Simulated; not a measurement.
**Ge8S: geometry relaxation (part 1 of 3)**

Ge8S (slab, 9 atoms in the cell), computed with DFT PBEsol, scalar-relativistic, plane waves, PAW, no spin polarisation.

The structure derives from an entry of the Crystallography Open Database. The input holds or restrains some coordinates. It belongs to a series of runs on one base structure; here: S put at a top Ge site. Figures and captions count atoms from 1; the log counts them from 0 in places.

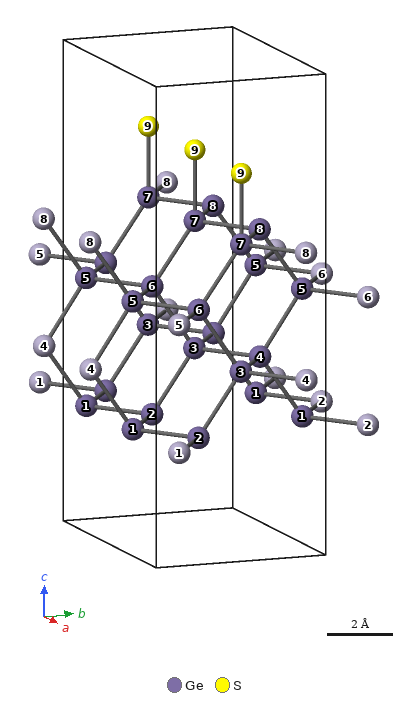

Fig. 1: The input geometry (ball-and-stick view of the 2 × 1 repeat of the cell, with the vacuum cut short, seen slightly off an axis; neighbours outside the cell are drawn fainter; atoms are numbered from 1 in the order of the input). An atom can appear more than once, as a periodic image.

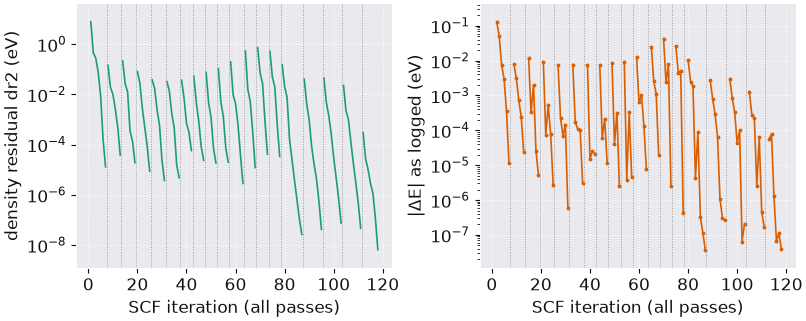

Fig. 2: Convergence of the self-consistent field: density residual dr2 and size of the energy change against the SCF iteration. The dotted lines part the SCF passes of the relaxation: geometry steps, rejected trials and re-solves on a re-selected basis. The 19 passes take 5 to 9 iterations each, 118 in all.

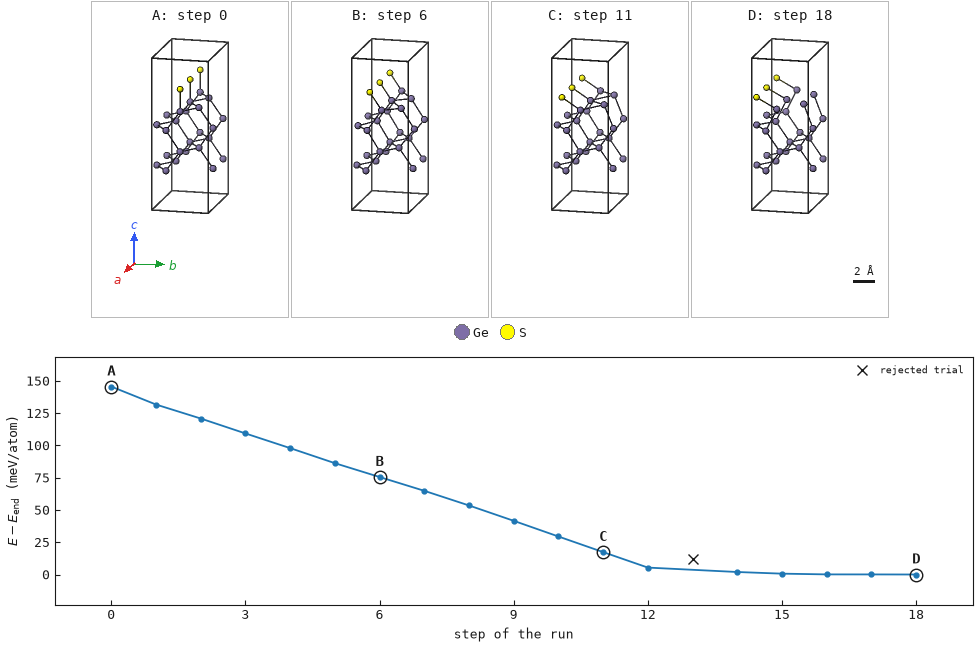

Fig. 3: Frames of the restrained relaxation (ball-and-stick view of the 2 × 1 repeat of the cell, with the vacuum cut short, seen slightly off an axis) above the curves, on which the letters mark them (the first geometry is step 0 here and step 1 in the log).

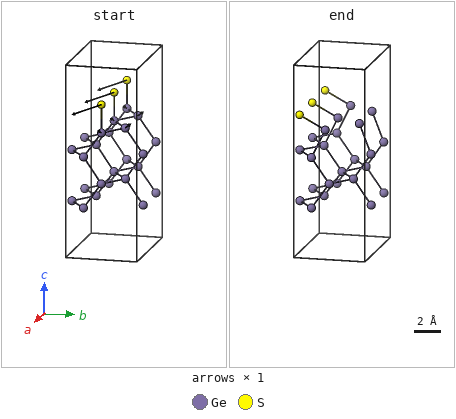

Fig. 4: Before (left) and after (right) the restrained relaxation, at one scale (ball-and-stick view of the 2 × 1 repeat of the cell, with the vacuum cut short, seen slightly off an axis). The black arrows give the displacements, at true length. The energy falls by 146 meV per atom in 18 geometry steps. The largest force component left free by the constraints goes from 1.3 to 0.0042 eV/Å. The line search rejected the trial step at point 13 (counted from 0) and went back. S9 moves most: 2.57 Å. Largest moves by element: S 2.57 Å, Ge 0.62 Å. The lattice vectors keep their values. Among the contacts that change: Ge8–S9 5.246 → 2.622 Å, Ge7–Ge8 2.440 → 2.992 Å, Ge5–Ge8 2.448 → 2.561 Å, Ge6–Ge7 2.448 → 2.522 Å. Among the angles that change: Ge6–Ge7–S9 144.3° → 91.9°, Ge4–Ge5–Ge8 109.9° → 124.4°, Ge3–Ge6–Ge7 109.9° → 118.5°. (Atoms are counted from 1 in the order of the input.)

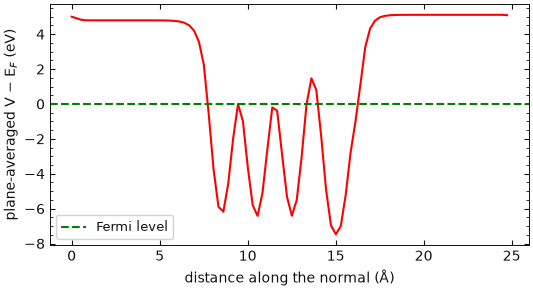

Fig. 5: Plane average of the electrostatic potential energy of an electron across the cell, from the Fermi level. The vacuum level lies 5.11 eV above the Fermi level on the upper side and 4.79 eV on the lower.

The input that produced these results follows, with the program's output.

## The input
```yaml
crystal:
  lattice:
    - [4.0133694111, 0.0, 0.0]
    - [0.0, 5.675761452, 0.0]
    - [0.0, 0.0, 25.0200541167]
  atoms:
    - { symbol: Ge, position: [0.5, 0.0, 0.3397274826] }
    - { symbol: Ge, position: [0.0, 0.25, 0.3397274826] }
    - { symbol: Ge, position: [0.0, 0.5, 0.4199305348] }
    - { symbol: Ge, position: [0.5, 0.75, 0.4199305348] }
    - { symbol: Ge, position: [0.5, -0.0011780456, 0.5024610389] }
    - { symbol: Ge, position: [0.0, 0.2511780456, 0.5024610389] }
    - { symbol: Ge, position: [0.0, 0.502785351, 0.5819181565] }
    - { symbol: Ge, position: [0.5, 0.747214649, 0.5819181565] }
    - { symbol: S, position: [0.0, 0.502785351, 0.6722456989] }
basis:
  ecutwfc: 420
kpoints:
  mp_grid: { grid: [7, 5, 1] }
hamiltonian:
  xc: pbesol
scf:
  occupations: { method: gaussian, width: 0.1 }
output:
  forces: true
  eigenvalues: true
relax:
  adjacent_minimum: "off"
  f_tol: 0.03
  max_steps: 70
  constraints: [{ sites: [0, 1, 2, 3] }]
efield:
  axis: 3
  dipole_correction: true
  ramp_width: 0.04
```

Launched with:
```bash
dft run input.yaml --threads 2 --pin off --max-ram 5120MiB --backend cpu --events-out ev --progress --plain --runs-dir out
```

## The program's output
```
Engine: dft, x86_64-unknown-linux-gnu
Pseudopotentials: kind: paw
Pseudopotential: Ge, paw, valence charge 14, recommended cutoff 420 eV (normal), Ge.paw
Pseudopotential: S, paw, valence charge 6, recommended cutoff 420 eV (normal), S.paw
Functional definition: PBEsol
  exchange = pbesol_x
  correlation = pbesol_c
Crystal: 9 atoms, lattice volume = 569.930 Å³
Basis set: ecut = 420 eV, 11205 PW (Γ), exchange–correlation on 54×80×360 points (8 copies of the dense FFT grid, shifted against one another)
Bands: 71, of which v1, the nominal top of the filled ones, is band 59 counted from 1 (58 counted from 0)
Symmetry: 2 space group operations
Space group: Pm (ITA 6), of the structure as read, at distance tolerance 8.3e-5 Å
k-points: 12 of 35 (time reversal used)
Non-local potential: Ge, projectors of the file, l = 0: 2, l = 1: 2, l = 2: 3, l = 3: 1
Non-local potential: S, projectors of the file, l = 0: 2, l = 1: 2, l = 2: 2
PAW form: soft (Blöchl's): semilocal exchange-correlation on the pseudo side does not see the compensation charge
PAW frozen core: Ge, regenerated for the run's functional, and the local potential with it (the file was generated under x = pbe(κ = 0.804, μ = 0.2195149727645171), c = pbe(β = 0.06672455060314922))
PAW frozen core: S, regenerated for the run's functional, and the local potential with it (the file was generated under x = pbe(κ = 0.804, μ = 0.2195149727645171), c = pbe(β = 0.06672455060314922))
PAW one-centre angular grid: Ge, 590 points (default); XC on 64 Gauss nodes
PAW one-centre angular grid: S, 110 points (default); XC on 64 Gauss nodes
Initial density: superposition of atomic densities (neutral atoms: chi_scale 0, normalization atom), corrected by the library's trained network
Initial wavefunctions: pseudopotential atomic-orbital guess
Functional: x = pbesol(κ = 0.804, μ = 0.12345679012345678), c = pbesol(β = 0.046)
SCF iter   1: F=—  HF=-34908.953429 eV  |F-HF|=—  |Δ(HF+E_count)|=         —  Δρ=9.11e-3  dr2=7.81e0  ethr=1.77e-3  p=-0.250 e·Å  D=-7.93e-2 V/Å  ΔV_dip=1.98 eV  dr2_dipole=3.85e0  V_vac-E_F(+/−)=6.58/4.60 eV  ⟨swp⟩=6.9  Hψ=3241  notcnv=0  defer=10
efield: sawtooth ramp at fractional position 0.9860 (placed from the atoms, in the widest stretch of the axis that holds none; the zero of the levels goes with the place), width 0.0400; the density the first Hamiltonian is built on has a dipole p = -0.250 e·Å; the dipole correction subtracts the counter field D = -7.93e-2 V/Å, which shifts the + side's vacuum level by +1.98 eV against the − side's; the planar-averaged density in the ramp window peaks in size at 8.6e-6 e/Å³
preconditioner: auto → LDOS  [metal: Δε(μ)=0.069 eV  Ē_g=21.139 eV  σ=0.100 eV  W_gap=0.36  n_scr=96 (ndim 8)  ℏωp=16.9 eV  f_vac=0.587  D(μ)=8.06/eV (n_scr^D=36)  β→1.0]
SCF iter   2: F=—  HF=-34908.822875 eV  |F-HF|=—  |Δ(HF+E_count)|=   1.31e-1  Δρ=6.63e-3  dr2=4.57e-1  ethr=1.77e-3  p=-0.195 e·Å  D=-6.20e-2 V/Å  ΔV_dip=1.55 eV  dr2_dipole=1.21e-1  V_vac-E_F(+/−)=6.40/4.85 eV  ⟨swp⟩=2.0  Hψ=1070  notcnv=0  defer=51
SCF iter   3: F=—  HF=-34908.771954 eV  |F-HF|=—  |Δ(HF+E_count)|=   5.09e-2  Δρ=2.47e-3  dr2=2.80e-1  ethr=3.87e-4  p=-0.206 e·Å  D=-6.55e-2 V/Å  ΔV_dip=1.64 eV  dr2_dipole=1.16e-1  V_vac-E_F(+/−)=6.39/4.75 eV  ⟨swp⟩=2.0  Hψ=1013  notcnv=0  defer=51
SCF iter   4: F=—  HF=-34908.764556 eV  |F-HF|=—  |Δ(HF+E_count)|=   7.40e-3  Δρ=1.24e-3  dr2=7.71e-2  ethr=2.37e-4  p=-0.200 e·Å  D=-6.35e-2 V/Å  ΔV_dip=1.59 eV  dr2_dipole=3.07e-2  V_vac-E_F(+/−)=6.36/4.77 eV  ⟨swp⟩=1.0  Hψ=847  notcnv=0  defer=51
SCF iter   5: F=—  HF=-34908.761553 eV  |F-HF|=—  |Δ(HF+E_count)|=   3.00e-3  Δρ=4.84e-4  dr2=8.87e-3  ethr=6.54e-5  p=-0.197 e·Å  D=-6.25e-2 V/Å  ΔV_dip=1.56 eV  dr2_dipole=2.92e-3  V_vac-E_F(+/−)=6.33/4.77 eV  ⟨swp⟩=1.0  Hψ=801  notcnv=0  defer=51
SCF iter   6: F=—  HF=-34908.761206 eV  |F-HF|=—  |Δ(HF+E_count)|=   3.47e-4  Δρ=1.00e-4  dr2=1.62e-4  ethr=7.52e-6  p=-0.195 e·Å  D=-6.19e-2 V/Å  ΔV_dip=1.55 eV  dr2_dipole=1.08e-6  V_vac-E_F(+/−)=6.32/4.77 eV  ⟨swp⟩=1.4  Hψ=860  notcnv=0  defer=51
SCF iter   7: F=-34908.761188 eV  HF=-34908.761195 eV  |F-HF|=6.73e-6  |Δ(HF+E_count)|=   1.16e-5  Δρ=3.68e-5  dr2=1.29e-5  ethr=1.91e-8  p=-0.195 e·Å  D=-6.19e-2 V/Å  ΔV_dip=1.55 eV  dr2_dipole=7.23e-7  V_vac-E_F(+/−)=6.32/4.77 eV  ⟨swp⟩=13.0  Hψ=4195  notcnv=0
SCF 1 converged in 7 iterations: F = -34908.761188 eV  dr2 = 1.29e-5
  greatest PAW one-centre occupation: 0.998 electrons in one spin orbital (limit 2), on the Ge atom at site 6 (counted from 0), in its partial waves of l = 2
relax step   1: F+E_penalty+E_count = -34908.76118796 eV  Δ(F+E_penalty+E_count) = +0.000e0 eV  max|allowed force component| = 1.347e0 eV/Å  Δτ_max = 0.0000 Å  (7 SCF iters, dr2 threshold 2.25e-5 eV, accepted)
Initial density: handed on by an earlier stage of this run
Initial wavefunctions: those handed on with the density
iter 1 solved again at ethr=9.74e-5 eV; its pass at ethr=3.10e-3 eV (dr2=1.15e-1 eV) is discarded
SCF iter   1: F=—  HF=-34908.898421 eV  |F-HF|=—  |Δ(HF+E_count)|=         —  Δρ=3.37e-3  dr2=1.43e-1  ethr=9.74e-5  p=-0.195 e·Å  D=-6.19e-2 V/Å  ΔV_dip=1.55 eV  dr2_dipole=4.40e-2  V_vac-E_F(+/−)=6.33/4.78 eV  ⟨swp⟩=1.1  Hψ=2639  notcnv=0  defer=55
efield: sawtooth ramp at fractional position 0.9860 (handed on by an earlier solve), width 0.0400; the density the first Hamiltonian is built on has a dipole p = -0.195 e·Å; the dipole correction subtracts the counter field D = -6.19e-2 V/Å, which shifts the + side's vacuum level by +1.55 eV against the − side's; the planar-averaged density in the ramp window peaks in size at 7.1e-6 e/Å³
eigensolver tolerance schedule calibrated: the retry pair's looser diagonalisation under-reported the residual by θ = 0.20 (0.13/decade); ethr = c·dr2/N_el runs at the constant in force after the calibration composes with the one it found (an armed cap, an earlier calibration), c = 5.7e-2
preconditioner: auto → LDOS  [metal: Δε(μ)=0.087 eV  Ē_g=21.236 eV  σ=0.100 eV  W_gap=0.44  n_scr=96 (ndim 8)  ℏωp=16.9 eV  f_vac=0.589  D(μ)=7.51/eV (n_scr^D=30)  β→1.0]
SCF iter   2: F=—  HF=-34908.890482 eV  |F-HF|=—  |Δ(HF+E_count)|=   7.94e-3  Δρ=1.29e-3  dr2=1.91e-2  ethr=6.91e-5  p=-0.192 e·Å  D=-6.08e-2 V/Å  ΔV_dip=1.52 eV  dr2_dipole=1.73e-4  V_vac-E_F(+/−)=6.27/4.75 eV  ⟨swp⟩=2.0  Hψ=1057  notcnv=0  defer=55
SCF iter   3: F=—  HF=-34908.887375 eV  |F-HF|=—  |Δ(HF+E_count)|=   3.11e-3  Δρ=5.78e-4  dr2=1.01e-2  ethr=9.19e-6  p=-0.196 e·Å  D=-6.21e-2 V/Å  ΔV_dip=1.55 eV  dr2_dipole=2.78e-3  V_vac-E_F(+/−)=6.32/4.76 eV  ⟨swp⟩=2.5  Hψ=1318  notcnv=0  defer=55
SCF iter   4: F=—  HF=-34908.886654 eV  |F-HF|=—  |Δ(HF+E_count)|=   7.21e-4  Δρ=3.02e-4  dr2=2.57e-3  ethr=4.89e-6  p=-0.195 e·Å  D=-6.20e-2 V/Å  ΔV_dip=1.55 eV  dr2_dipole=6.94e-4  V_vac-E_F(+/−)=6.31/4.76 eV  ⟨swp⟩=2.0  Hψ=954  notcnv=0  defer=55
SCF iter   5: F=—  HF=-34908.886415 eV  |F-HF|=—  |Δ(HF+E_count)|=   2.39e-4  Δρ=9.67e-5  dr2=4.72e-4  ethr=1.24e-6  p=-0.195 e·Å  D=-6.18e-2 V/Å  ΔV_dip=1.55 eV  dr2_dipole=1.80e-4  V_vac-E_F(+/−)=6.31/4.76 eV  ⟨swp⟩=2.0  Hψ=979  notcnv=0  defer=55
SCF iter   6: F=-34908.886352 eV  HF=-34908.886391 eV  |F-HF|=3.90e-5  |Δ(HF+E_count)|=   2.42e-5  Δρ=3.78e-5  dr2=3.78e-5  ethr=4.82e-8  p=-0.195 e·Å  D=-6.18e-2 V/Å  ΔV_dip=1.55 eV  dr2_dipole=1.13e-5  V_vac-E_F(+/−)=6.30/4.76 eV  ⟨swp⟩=11.4  Hψ=3621  notcnv=0
SCF 2 converged in 6 iterations: F = -34908.886352 eV  dr2 = 3.78e-5
relax step   2: F+E_penalty+E_count = -34908.88635183 eV  Δ(F+E_penalty+E_count) = -1.252e-1 eV  max|allowed force component| = 6.537e-1 eV/Å  Δτ_max = 0.1718 Å  (6 SCF iters, dr2 threshold 1.00e-4 eV, accepted)
[... from here on the SCF iterations and repeated set-up lines of each step are left out, up to the last step ...]
SCF 3 converged in 6 iterations: F = -34908.983890 eV  dr2 = 1.90e-5
relax step   3: F+E_penalty+E_count = -34908.98388990 eV  Δ(F+E_penalty+E_count) = -9.754e-2 eV  max|allowed force component| = 4.414e-1 eV/Å  Δτ_max = 0.1913 Å  (6 SCF iters, dr2 threshold 2.67e-5 eV, accepted)
SCF 4 converged in 6 iterations: F = -34909.087863 eV  dr2 = 8.61e-6
relax step   4: F+E_penalty+E_count = -34909.08786263 eV  Δ(F+E_penalty+E_count) = -1.040e-1 eV  max|allowed force component| = 4.721e-1 eV/Å  Δτ_max = 0.1959 Å  (6 SCF iters, dr2 threshold 4.59e-5 eV, accepted)
SCF 5 converged in 6 iterations: F = -34909.190311 eV  dr2 = 3.70e-6
relax step   5: F+E_penalty+E_count = -34909.19031125 eV  Δ(F+E_penalty+E_count) = -1.024e-1 eV  max|allowed force component| = 3.972e-1 eV/Å  Δτ_max = 0.1901 Å  (6 SCF iters, dr2 threshold 1.00e-4 eV, accepted)
SCF 6 converged in 6 iterations: F = -34909.295223 eV  dr2 = 4.74e-6
```

Cost: the PBEsol relaxation behind this (9 atoms in its input) took 2 min on 2 threads of AMD EPYC 9R45 (Zen 5), with a peak memory of 1.1 GiB. The host was shared with other jobs. The program was a development build.
